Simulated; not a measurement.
# TiO: what the electrons do

Space group P-62m; the calculation finds a residual pressure of about 9 GPa at this fixed cell. Effective Hubbard U: 4.0 eV on Ti d. The cell comes from a database of computed structures, not from a measurement.

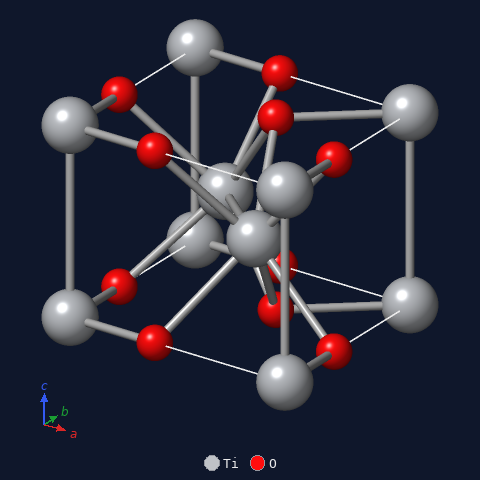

The conventional cell.

Input file:

```
crystal:
  lattice:
    - [4.989087772, 0.0, 0.0]
    - [-2.494543886, 4.3206767523, 0.0]
    - [0.0, 0.0, 2.87331344]
  atoms:
    - { symbol: Ti, position: [0.66666667, 0.33333333, 0.5] }
    - { symbol: Ti, position: [0.33333333, 0.66666667, 0.5] }
    - { symbol: Ti, position: [0.0, 0.0, 0.0] }
    - { symbol: O, position: [0.60555924, 0.60555924, 0.0] }
    - { symbol: O, position: [0.39444076, 0.0, 0.0] }
    - { symbol: O, position: [0.0, 0.39444076, 0.0] }
basis:
  ecutwfc: 500
  fft_grid_basis: typed
kpoints:
  mp_grid: { grid: [6, 6, 10] }
hamiltonian:
  xc: pbe
  hubbard: { sites: [{ species: Ti, l: d, u_eff: 4.0 }] }
  pseudopotentials: { kind: paw }
scf:
  occupations: { method: gaussian, width: 0.05 }
output:
  forces: true
  stress: true
  eigenvalues: true
  bader: true
  write_density: true
  volumetric_format: npy
  elf: true
```

Command:

```sh
dft run input.yaml --threads 2 --pin off --max-ram 4096MiB --backend cpu --events-out ev --progress --plain --runs-dir out
```

The picture shows the conventional cell (a = 4.99 Å, b = 4.99 Å, c = 2.87 Å, α = 90.00°, β = 90.00°, γ = 120.00°).

Computed with an electronic-structure code, DFT PBE+U, scalar-relativistic, plane waves, PAW.

Core electrons are frozen (PAW), so the maps are meaningful between the atoms, not at the nuclei.

## 1. Bonding charge

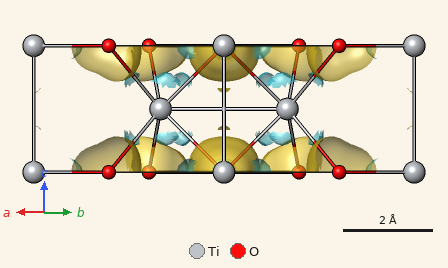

Density of the crystal less the sum of free-atom densities: yellow surfaces at +0.08 and cyan ones at −0.08 e/Å³, in the conventional cell seen along [110] (the regions close to the nuclei are left out). Cores are masked to 1.0 Å (Ti) and 0.6 Å (O).

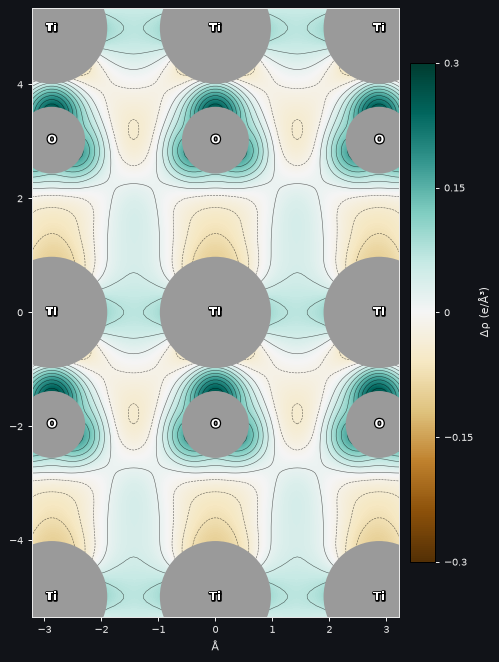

Second picture: a map on the (11̄0) plane of the conventional cell, with grey discs over the atomic cores.

Q: Describe the bonding charge.

A: O–Ti (1.97 Å): Δρ is +0.08 e/Å³ at the midpoint (inside or at the edge of a masked core, so read it with care).
- Ti–Ti (2.87 Å): Δρ is −0.019 e/Å³ at the midpoint.
- Over the whole cell, outside the masked cores, the largest gain lies at the edge of the masked core of O, and the largest loss lies at the edge of the masked core of Ti.
- The rearranged charge, half the integral of |Δρ|, is about 0.24 e an atom.
- Bader charges: Ti +1.20 to +1.50 and O −1.40 e.

## 2. Moving an atom

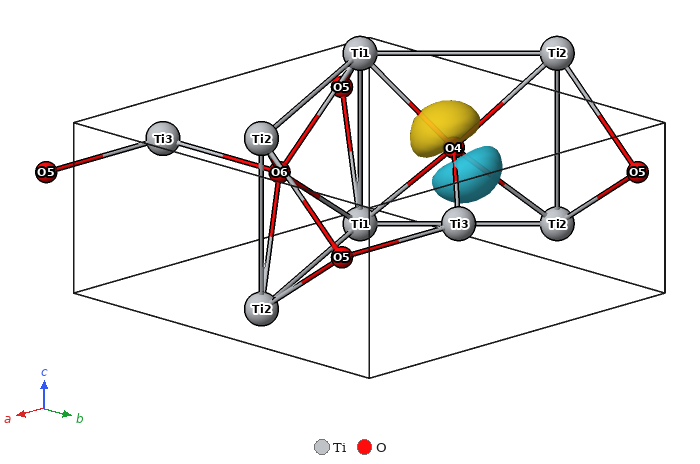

TiO: one atom of the 6-atom cell (and its periodic copies) was moved a little. Density after less density before, yellow at +0.6 and cyan at −0.6 e/Å³, seen along [111]; cell a = 4.99 Å, b = 4.99 Å, c = 2.87 Å, α = 90.00°, β = 90.00°, γ = 120.00°. The lobes lie largely inside the PAW sphere, where the density is a smoothed one.

Q: Which atom moved, and which way?

A: O4 moved towards the yellow lobe, up and to the left in the picture. In the run the shift was 0.15 Å roughly along [0 −1 2] in the axes of the cell drawn.

Q: What restoring force does the calculation give for this move?

A: The force on it changes by 2.22 eV/Å along the move, against it: a stiffness of about 15 eV/Å² for this sublattice shift.

## 3. Change of volume

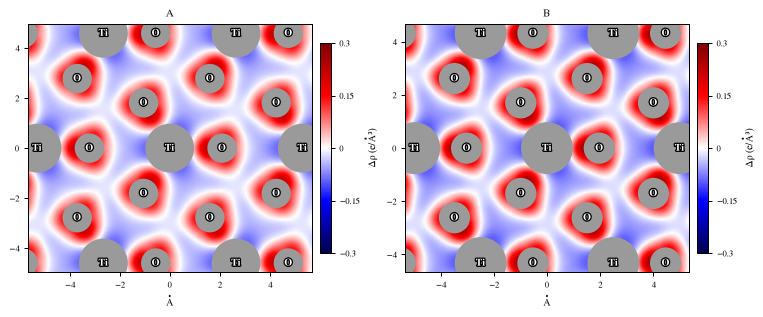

TiO: deformation density on the (001) plane of the conventional cell at two volumes, with the same fractional coordinates and one colour scale. Grey discs cover the cores.

Q: How do the two volumes compare, and how does the bonding charge respond?

A: A is the larger cell: A has 120 % of the volume of B.
The pressure is 9 GPa in B and −20 GPa in A.
Bader charges in B: Ti +1.20 to +1.50 and O −1.40 e; in A: Ti +1.21 to +1.53 and O −1.43 e.
The rearranged charge is 0.24 e an atom in B and 0.26 e in A.
The scaled cell isn't relaxed: forces reach 0.6 eV/Å.

## 4. Putting it together

Charge passes from Ti (Pauling electronegativity 1.54) to O (3.44), the direction that the scale predicts; the Bader charges fall short of whole formal charges, as they usually do. The two pressures give a mean stiffness −ΔP/Δln V of about 161 GPa over this range, with the atoms held at their fractional positions.

Run times: 51 s (base cell), 110 s (moved atom) and 47 s (scaled cell), on 2 threads of Intel(R) Xeon(R) Platinum 8259CL CPU @ 2.50GHz (Skylake/Cascade Lake), on a shared host.
